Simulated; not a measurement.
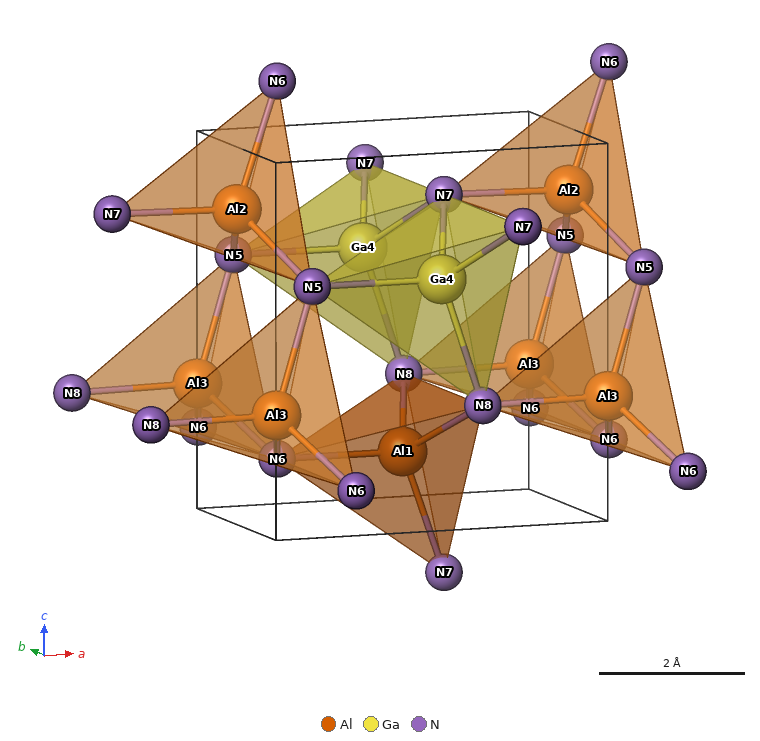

Figure 1. The structure as given in the input (polyhedral view of the cell of the calculation, seen slightly off an axis; polyhedra are completed across the faces of the cell; atoms are numbered from 1 in the order of the input).

**What a change does: geometry relaxation on Al3GaN4**

System: Al3GaN4 (Pm, 8 atoms in the cell).
Method of run 1: DFT PBE, scalar-relativistic, plane waves, PAW, no spin polarisation.

The structure derives from a Materials Project entry. Text and figures count atoms from 1; the logs count them from 0 in places.

**The input, run 1**
```yaml
crystal:
  lattice:
    - [4.9178568743, 0.0, -0.0004618281]
    - [0.0, 3.0562581826, 0.0]
    - [-0.0037715307, 0.0, 5.2902778083]
  atoms:
    - { symbol: Al, position: [0.5004497864, 0.5, 0.1674636842] }
    - { symbol: Al, position: [0.001159022, 0.5, 0.8351887693] }
    - { symbol: Al, position: [0.0013332668, 0.0, 0.3313286625] }
    - { symbol: Ga, position: [0.4993492462, 0.0, 0.6660069632] }
    - { symbol: "N", position: [0.1095482042, 0.0, 0.6662158427] }
    - { symbol: "N", position: [0.1226894141, 0.5, 0.1673144283] }
    - { symbol: "N", position: [0.6255645849, 0.5, 0.841201641] }
    - { symbol: "N", position: [0.6235054751, 0.0, 0.3252810087] }
basis:
  ecutwfc: 420
kpoints:
  mp_grid: { grid: [6, 8, 4] }
hamiltonian:
  xc: pbe
scf:
  occupations: { method: gaussian, width: 0.02 }
output:
  forces: true
  stress: true
  eigenvalues: true
relax:
  adjacent_minimum: "off"
  f_tol: 0.01
  max_steps: 30
  cell: { stress_tol: 0.1, fix: [volume] }
```

Launched with:
```bash
dft run input.yaml --threads 2 --pin off --max-ram 5120MiB --backend cpu --events-out ev --progress --plain --runs-dir out
```

Hardware: 2 threads of Intel Xeon @ 2.50GHz (Skylake/Cascade Lake), 189 GiB of memory available, shared host.

**Output, shortened to warnings, some set-up lines, iterations and results (run 1)**
```
Basis set: ecut = 420 eV, 1571 PW (Γ), exchange–correlation on 72×48×72 points (8 copies of the dense FFT grid, shifted against one another)
Symmetry: 2 space group operations
k-points: 70 of 192 (time reversal used)
Initial density: superposition of atomic densities (neutral atoms: chi_scale 0, normalization atom), corrected by the library's trained network
[...]
SCF iter   1: F=—  HF=-6940.154283 eV  |F-HF|=—  |Δ(HF+E_count)|=         —  Δρ=1.61e-3  dr2=3.82e-3  ethr=1.77e-3  ⟨swp⟩=6.9  Hψ=10161  notcnv=0  defer=3
SCF iter   2: F=—  HF=-6940.153851 eV  |F-HF|=—  |Δ(HF+E_count)|=   4.32e-4  Δρ=9.00e-4  dr2=9.60e-4  ethr=9.09e-6  ⟨swp⟩=2.1  Hψ=4224  notcnv=0  defer=201
SCF iter   3: F=—  HF=-6940.153734 eV  |F-HF|=—  |Δ(HF+E_count)|=   1.17e-4  Δρ=3.07e-4  dr2=1.74e-4  ethr=2.29e-6  ⟨swp⟩=2.8  Hψ=3628  notcnv=0  defer=201
SCF iter   4: F=—  HF=-6940.153683 eV  |F-HF|=—  |Δ(HF+E_count)|=   5.08e-5  Δρ=1.04e-4  dr2=1.04e-5  ethr=4.14e-7  ⟨swp⟩=2.0  Hψ=3196  notcnv=0  defer=201
SCF iter   5: F=—  HF=-6940.153208 eV  |F-HF|=—  |Δ(HF+E_count)|=   4.75e-4  Δρ=5.50e-5  dr2=1.83e-6  ethr=2.48e-8  ⟨swp⟩=2.0  Hψ=3254  notcnv=0  defer=201
[... 18 lines ...]
SCF iter   3: F=—  HF=-6940.153364 eV  |F-HF|=—  |Δ(HF+E_count)|=   2.27e-6  Δρ=1.03e-5  dr2=5.04e-9  ethr=5.05e-11  ⟨swp⟩=2.1  Hψ=3215  notcnv=0
SCF iter   4: F=—  HF=-6940.153364 eV  |F-HF|=—  |Δ(HF+E_count)|=   5.99e-7  Δρ=1.77e-6  dr2=5.92e-10  ethr=1.20e-11  ⟨swp⟩=2.0  Hψ=3489  notcnv=0
SCF iter   5: F=-6940.153364 eV  HF=-6940.153364 eV  |F-HF|=4.37e-11  |Δ(HF+E_count)|=   1.50e-8  Δρ=2.78e-7  dr2=5.43e-11  ethr=1.00e-12  ⟨swp⟩=4.2  Hψ=6476  notcnv=0
SCF 4 converged in 5 iterations: F = -6940.153364 eV  dr2 = 5.43e-11
relax step   4: F+E_penalty+E_count = -6940.15336424 eV  Δ(F+E_penalty+E_count) = +1.673e-5 eV  max|allowed force component| = 7.938e-3 eV/Å  Δτ_max = 0.0000 Å  P = +21.435 …
basis re-selected at this cell: Δ(F+E_penalty+E_count) = +1.673e-5 eV, ΔP = +0.000 GPa vs the last step (what re-selecting the basis moved, of the pressure what is left beyond the Pulay correction that the steps carried, after the strain that the cell walked since its last selection, with what the …
SCF converged after 5 iterations
Free energy (F): -6940.153364 eV
Harris-Foulkes:  -6940.153364 eV  (|F-HF|=4.37e-11)
Internal energy: -6940.153364 eV  (E = F + TS)
E sigma→0 (E₀):  -6940.153364 eV
Fermi energy:    10.745626 eV
--- Per-component energies (eV) ---
  E_band       = 59.405325
  E_kinetic    = 738.852624
  E_local      = -3098.025949  (includes V_loc(G=0)·N_el)
  E_nonlocal   = 643.329341
  E_hartree    = 1373.497206
  E_xc         = -438.430494
  E_vxc        = -463.406525  (∫ρ·V_xc dr)
  E_paw        = -3907.341885  (= ΣΔE_a)
  E_vpaw       = -508.338906  (= ΣTr[D̂ρ^β])
  E_aug_tail   = 0.000288  (compensation charges beyond the density's cutoff)
  E_ewald      = -2252.034495
  E_smearing   = -0.000000  (= −TS)
  E_closure    = -0.000000  (closes the sum)
  Σ components = -6940.153364   (vs F -6940.153364, Δ=0.00e0)
--- Forces (eV/Å), atoms counted from 1 ---
  atom   1  Al     0.00621945     0.00000000    -0.00001246
  atom   2  Al     0.00602781     0.00000000    -0.00037979
  atom   3  Al     0.00497908     0.00000000    -0.00024635
  atom   4  Ga     0.00699658     0.00000000     0.00007465
  atom   5  N     -0.00507142     0.00000000     0.00038729
  atom   6  N     -0.00537456     0.00000000     0.00036329
  atom   7  N     -0.00793441    -0.00000000     0.00009616
  atom   8  N     -0.00581133    -0.00000000    -0.00028101
  max |Σ_I F_I| component: 3.12e-5 eV/Å
--- Stress (GPa, compression-positive) ---
       21.474810       0.000000      -0.000879
        0.000000      21.417590       0.000000
       -0.000905       0.000000      21.412976
  P = ⅓ Tr σ = 21.4351 GPa (214.351 kbar)
--- Relaxed structure (3 steps of the walk, 3 accepted, 1 SCFs on fresh bases) ---
  F+E_penalty+E_count = -6940.15336424 eV   max|allowed force component| = 7.938e-3 eV/Å   (the final SCF, on the basis selected at the relaxed cell)
  cell:  # Å, volume = 79.5141 Å³
    - [4.912799636079024, -4.771890530026542e-20, -0.0006767350671216766]
    - [-2.962631142237695e-20, 3.058004939448568, 3.1036548005978335e-19]
[...]
```

The input of run 2 differs as follows (lines with − go, lines with + come):
```diff
+  symmetry: { detect: false }
-  mp_grid: { grid: [6, 8, 4] }
+  mp_grid: { grid: [3, 4, 2] }
+  initial_density: { chi_scale: 0.0 }
```

What does this change do to the results?

The free energy of run 2 is 5.4 meV per atom higher, which comes mainly from the change of mesh; a solver setting shouldn't move a converged energy. The SCF takes 25 iterations over all geometry steps against 20. The irreducible k-points go from 70 to 14. On the same kind of shared host run 2 took about 0.29 times as long. The two runs start from different initial densities, which also moves the count.

**Output, shortened to warnings, some set-up lines, iterations and results (run 2)**
```
Basis set: ecut = 420 eV, 1571 PW (Γ), exchange–correlation on 72×48×72 points (8 copies of the dense FFT grid, shifted against one another)
Symmetry: 1 space group operations
k-points: 14 of 24 (time reversal used)
Initial density: superposition of atomic densities (chi_scale 0, normalization cell)
[...]
SCF iter   1: F=—  HF=-6949.882957 eV  |F-HF|=—  |Δ(HF+E_count)|=         —  Δρ=1.86e-1  dr2=3.17e1  ethr=3.10e-3  ⟨swp⟩=6.6  Hψ=1935  notcnv=0
SCF iter   2: F=—  HF=-6940.439521 eV  |F-HF|=—  |Δ(HF+E_count)|=    9.44e0  Δρ=5.42e-2  dr2=1.56e0  ethr=3.10e-3  ⟨swp⟩=3.1  Hψ=1006  notcnv=0  defer=39
SCF iter   3: F=—  HF=-6940.133086 eV  |F-HF|=—  |Δ(HF+E_count)|=   3.06e-1  Δρ=2.84e-2  dr2=3.80e-1  ethr=3.10e-3  ⟨swp⟩=2.0  Hψ=560  notcnv=0  defer=39
SCF iter   4: F=—  HF=-6940.127936 eV  |F-HF|=—  |Δ(HF+E_count)|=   5.15e-3  Δρ=7.66e-3  dr2=3.25e-2  ethr=9.06e-4  ⟨swp⟩=2.0  Hψ=841  notcnv=0  defer=39
SCF iter   5: F=—  HF=-6940.100316 eV  |F-HF|=—  |Δ(HF+E_count)|=   2.76e-2  Δρ=1.91e-3  dr2=2.43e-3  ethr=7.74e-5  ⟨swp⟩=2.1  Hψ=733  notcnv=0  defer=39
[... 23 lines ...]
SCF iter   3: F=—  HF=-6940.110344 eV  |F-HF|=—  |Δ(HF+E_count)|=   4.86e-6  Δρ=1.49e-5  dr2=3.33e-8  ethr=2.70e-10  ⟨swp⟩=2.1  Hψ=656  notcnv=0
SCF iter   4: F=—  HF=-6940.110345 eV  |F-HF|=—  |Δ(HF+E_count)|=   1.03e-6  Δρ=2.39e-6  dr2=2.19e-9  ethr=7.92e-11  ⟨swp⟩=2.0  Hψ=634  notcnv=0
SCF iter   5: F=-6940.110345 eV  HF=-6940.110345 eV  |F-HF|=1.02e-8  |Δ(HF+E_count)|=   4.98e-9  Δρ=1.47e-6  dr2=3.09e-10  ethr=1.00e-12  ⟨swp⟩=2.6  Hψ=1537  notcnv=0
SCF 4 converged in 5 iterations: F = -6940.110345 eV  dr2 = 3.09e-10
relax step   4: F+E_penalty+E_count = -6940.11034491 eV  Δ(F+E_penalty+E_count) = +1.053e-4 eV  max|allowed force component| = 8.130e-3 eV/Å  Δτ_max = 0.0000 Å  P = +21.393 …
basis re-selected at this cell: Δ(F+E_penalty+E_count) = +1.053e-4 eV, ΔP = +0.002 GPa vs the last step (what re-selecting the basis moved, of the pressure what is left beyond the Pulay correction that the steps carried, after the strain that the cell walked since its last selection, with what the …
WARN: the relaxation ended near the 2 symmetry operations of its rattled start. A stable structure does so, and so can a saddle point along a move or strain that wasn't checked. `relax.random_displacement` or `relax.escape_saddle: true` tries the moves, and a distorted `crystal.lattice` a strain
SCF converged after 5 iterations
Free energy (F): -6940.110345 eV
Harris-Foulkes:  -6940.110345 eV  (|F-HF|=1.02e-8)
Internal energy: -6940.110345 eV  (E = F + TS)
E sigma→0 (E₀):  -6940.110345 eV
Fermi energy:    10.757051 eV
--- Per-component energies (eV) ---
  E_band       = 59.624919
  E_kinetic    = 739.066149
  E_local      = -3097.660176  (includes V_loc(G=0)·N_el)
  E_nonlocal   = 643.297992
  E_hartree    = 1373.392271
  E_xc         = -438.415263
  E_vxc        = -463.390896  (∫ρ·V_xc dr)
  E_paw        = -3907.429885  (= ΣΔE_a)
  E_vpaw       = -508.472607  (= ΣTr[D̂ρ^β])
  E_aug_tail   = 0.000285  (compensation charges beyond the density's cutoff)
  E_ewald      = -2252.361718
  E_smearing   = -0.000000  (= −TS)
  E_closure    = -0.000000  (closes the sum)
  Σ components = -6940.110345   (vs F -6940.110345, Δ=0.00e0)
--- Forces (eV/Å), atoms counted from 1 ---
  atom   1  Al    -0.00652563    -0.00065697     0.00813114
  atom   2  Al    -0.00234964     0.00039582     0.00527240
  atom   3  Al     0.00562345    -0.00073455    -0.00593820
  atom   4  Ga     0.00252871     0.00110024    -0.00547446
  atom   5  N     -0.00114882    -0.00035918     0.00581186
  atom   6  N      0.00095612     0.00045541    -0.00760272
  atom   7  N     -0.00014647    -0.00111741    -0.00575507
  atom   8  N      0.00110881     0.00091518     0.00556388
  max |Σ_I F_I| component: 4.65e-5 eV/Å
--- Stress (GPa, compression-positive) ---
       21.371309      -0.002196      -0.023810
       -0.002196      21.421448      -0.015202
       -0.023837      -0.015201      21.386636
  P = ⅓ Tr σ = 21.3931 GPa (213.931 kbar)
--- Relaxed structure (3 steps of the walk, 3 accepted, 1 SCFs on fresh bases) ---
[...]
```

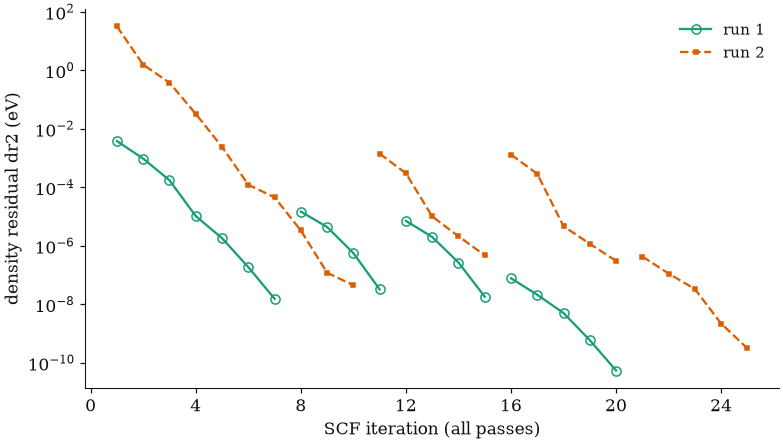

Figure 2. Convergence of the two runs: density residual dr2 against the SCF iteration. A break in a curve parts two SCF passes. Run 1 takes 20 iterations in all, and run 2 takes 25.

**The two runs side by side**

```csv
quantity,run 1,run 2
outcome,converged,converged
free energy per atom (eV),−867.5192,−867.5138
gap on the mesh (eV),4.13,4.12
pressure (GPa),21.44,21.39
largest force (eV/Å),0.008,0.010
SCF iterations,20,25
irreducible k-points,70,14
wall time (shared host),67 s,19 s
```

For run 1: The cell is under a pressure of 21 GPa at this level, so it is not at its volume of zero pressure. For run 2: These settings are looser than, or depart from, a standard set-up, so the numbers are not reference values for this system.
